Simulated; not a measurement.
NbPS: several calculations on one system

### Relaxation

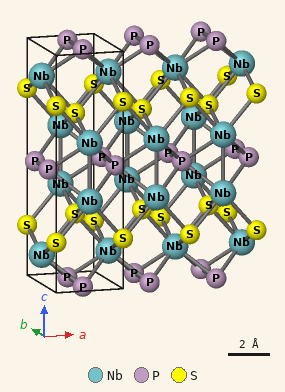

Starting structure of crystalline NbPS (set up in Immm). Style: ball-and-stick. Shown: the conventional cell (2 times the calculation's cell), repeated 3 × 1 × 1 with one cell outlined, from a free direction. Lengths and directions refer to the drawn axes.

Theory: DFT PBE, scalar-relativistic, plane waves, PAW.

Input
```yaml
crystal:
  lattice:
    - [-1.719, 2.3625, 5.94]
    - [1.719, -2.3625, 5.94]
    - [1.719, 2.3625, -5.94]
  atoms:
    - { symbol: Nb, position: [0.6232, 0.1232, 0.5] }
    - { symbol: Nb, position: [0.3768, 0.8768, 0.5] }
    - { symbol: P, position: [0.765, 0.5, 0.265] }
    - { symbol: P, position: [0.235, 0.5, 0.735] }
    - { symbol: S, position: [0.212, 0.212, 0.0] }
    - { symbol: S, position: [0.788, 0.788, 0.0] }
basis:
  ecutwfc: 420
kpoints:
  mp_grid: { grid: [12, 12, 12] }
hamiltonian:
  xc: pbe
scf:
  occupations: { method: gaussian, width: 0.1 }
output:
  forces: true
  stress: true
  eigenvalues: true
relax:
  adjacent_minimum: "off"
  f_tol: 0.005
  max_steps: 80
  cell: { stress_tol: 0.05 }
```

Where does the relaxation end?

Answer. The largest moves relative to the cell, 0.014 Å, are those of P3 and P4. P4 goes along +b. By element the largest moves are P 0.014 Å, S 0.011 Å, Nb 0.007 Å. The drawn cell changes as follows: a 3.438 → 3.461 Å (+0.7 %), b 4.725 → 4.729 Å (+0.1 %), c 11.880 → 11.995 Å (+1.0 %); the volume changes by +1.7 %. Near-neighbour distances that change, for instance: Nb1–Nb2 2.927 → 2.969 Å, P3–P4 2.221 → 2.250 Å, P3–P4 (another image) 2.504 → 2.479 Å, Nb1–P3 2.582 → 2.595 Å. The space group stays Immm (No. 71). After 4 accepted moves (6 points after the start) the energy has fallen by 3.2 meV per atom. Largest force component: 0.18 eV/Å at the start, 0.00029 eV/Å at the end. The pressure goes from 2.48 to 0.00 GPa. The line search rejected the trial step at point 1 of the run, counted from 0. The SCF was repeated once at an unchanged geometry on a basis and grid sized afresh for the cell, which shifted the energy by less than 0.05 meV per atom at most.

The end point in the same view:

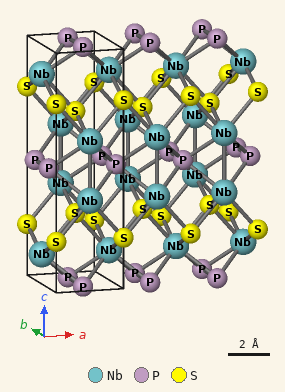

### Relaxation

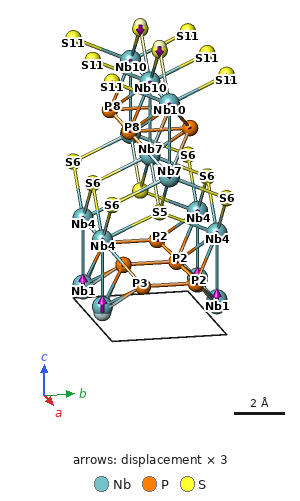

This is a relaxation of a slab of composition NbPS (cut from the Immm phase). The starting structure is drawn faded, the final one solid; purple arrows show the displacements, 3 times their true length.

The picture is a ball-and-stick view of the 2 × 1 repeat of the cell, outlined in the plane, without the vacuum, seen slightly off an axis.

Case: (0 0 1) slab, atoms relaxed. The slab is the (0 0 1) face of NbPS.

These are results of DFT PBE, scalar-relativistic, plane waves, PAW, not measurements. Set-up: plane-wave cutoff 420 eV; k-point mesh 10 × 7 × 1; occupations gaussian; smearing width 0.1 eV; no spin polarisation; dipole correction; atoms relaxed in a fixed cell; force threshold 0.02 eV/Å; at most 60 steps.

Question: Which element moves most?

Answer: Niobium: up to 0.24 Å, against 0.16 Å for sulfur.

Question: What happened in the run?

Answer: The largest move relative to the layer's centre is that of a Nb atom, 0.24 Å along the normal (+c). Largest moves by element: Nb 0.24 Å, S 0.16 Å, P 0.05 Å. The cell stays as it was. Among the contacts that change: Nb–Nb 2.969 → 2.783 Å, Nb–S 2.614 → 2.473 Å, Nb–P 2.595 → 2.464 Å, Nb–Nb 2.969 → 3.048 Å. Among the angles between lasting bonds that change: P–Nb–P 110.2° → 121.3°, Nb–S–Nb 82.9° → 88.8°, Nb–P–Nb 83.7° → 89.2°. After 5 geometry steps the energy has fallen by 0.614 eV per cell of the calculation. The largest force component goes from 2.8 to 0.0029 eV/Å.

### A change

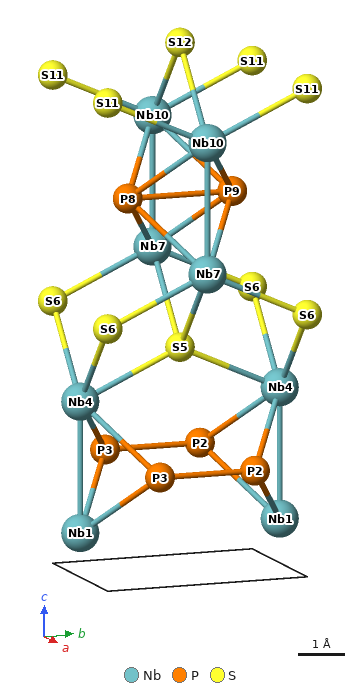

Reference structure: a (0 0 1) slab of NbPS as cut from the relaxed bulk. Style: ball-and-stick. Shown: the cell of the calculation, outlined in the plane, without the vacuum, slightly off an axis.

Method: DFT PBE, scalar-relativistic, plane waves, PAW. (plane-wave cutoff 420 eV; occupations gaussian; smearing width 0.1 eV; no spin polarisation) The k-mesh is chosen for each cell (10×7×6, 10×7×1).

Change: The atoms of the slab are relaxed at the bulk's in-plane cell.

The input:
```yaml
crystal:
  lattice:
    - [3.4613175917, 0.0, 0.0]
    - [0.0, 4.72902411, 0.0]
    - [0.0, 0.0, 25.9253125541]
  atoms:
    - { symbol: Nb, position: [0.5, 0.0, 0.2892925586] }
    - { symbol: P, position: [0.0, 0.7379082541, 0.3465547637] }
    - { symbol: P, position: [0.0, 0.2620917459, 0.3465547637] }
    - { symbol: Nb, position: [0.5, 0.0, 0.4038169689] }
    - { symbol: S, position: [0.5, 0.5, 0.4450876241] }
    - { symbol: S, position: [0.0, 0.0, 0.4793646724] }
    - { symbol: Nb, position: [0.0, 0.5, 0.5206353276] }
    - { symbol: P, position: [0.5, 0.2379082541, 0.5778975328] }
    - { symbol: P, position: [0.5, 0.7620917459, 0.5778975328] }
    - { symbol: Nb, position: [0.0, 0.5, 0.6351597379] }
    - { symbol: S, position: [0.0, 0.0, 0.6764303932] }
    - { symbol: S, position: [0.5, 0.5, 0.7107074414] }
basis:
  ecutwfc: 420
kpoints:
  mp_grid: { grid: [10, 7, 1] }
hamiltonian:
  xc: pbe
scf:
  occupations: { method: gaussian, width: 0.1 }
output:
  forces: true
  eigenvalues: true
relax:
  adjacent_minimum: "off"
  f_tol: 0.02
  max_steps: 60
efield:
  axis: 3
  dipole_correction: true
```

Question: What does the calculation give for the changed structure?

Answer: The surface energy (mean of the two faces) falls from 2.37 to 2.06 J/m². The top spacing, between the S and S planes, goes from 0.89 to 0.70 Å (−20.9 %), the bottom one (Nb to P2) from 1.48 to 1.21 Å (−18.6 %). The cell doesn't change. The atom that moves furthest relative to the layer's centre is Nb1 (0.24 Å along the normal (+c)). Largest moves by element: Nb 0.24 Å, S 0.16 Å, P 0.05 Å. Some distances before and after: Nb–Nb 2.969 → 2.783 to 3.048 Å, Nb–S 2.614 → 2.473 to 2.592 Å, Nb–P 2.595 → 2.464 to 2.663 Å, P–P 2.479 → 2.509 to 2.542 Å.

Drawn alike, the variant:

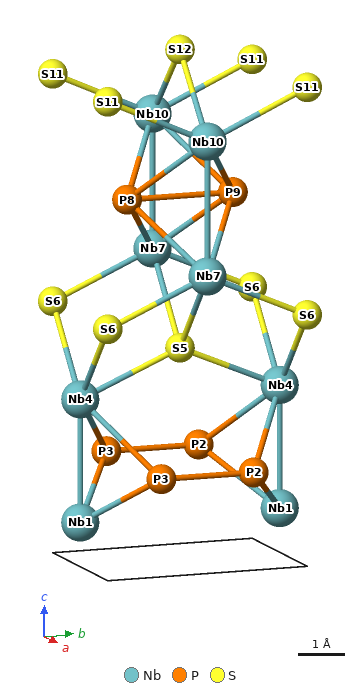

Wall times, where recorded: PBE single point (2 runs, 6 to 12 atoms), 16 to 70 s each; PBE cell relaxation (6 atoms), 3 min; PBE relaxation (12 atoms), 7.1 min. They ran on one thread of Intel Xeon 6975P-C (Granite Rapids), where recorded. The times give a sense of scale, and aren't a controlled comparison. Some hosts were shared, and the program was a development build.
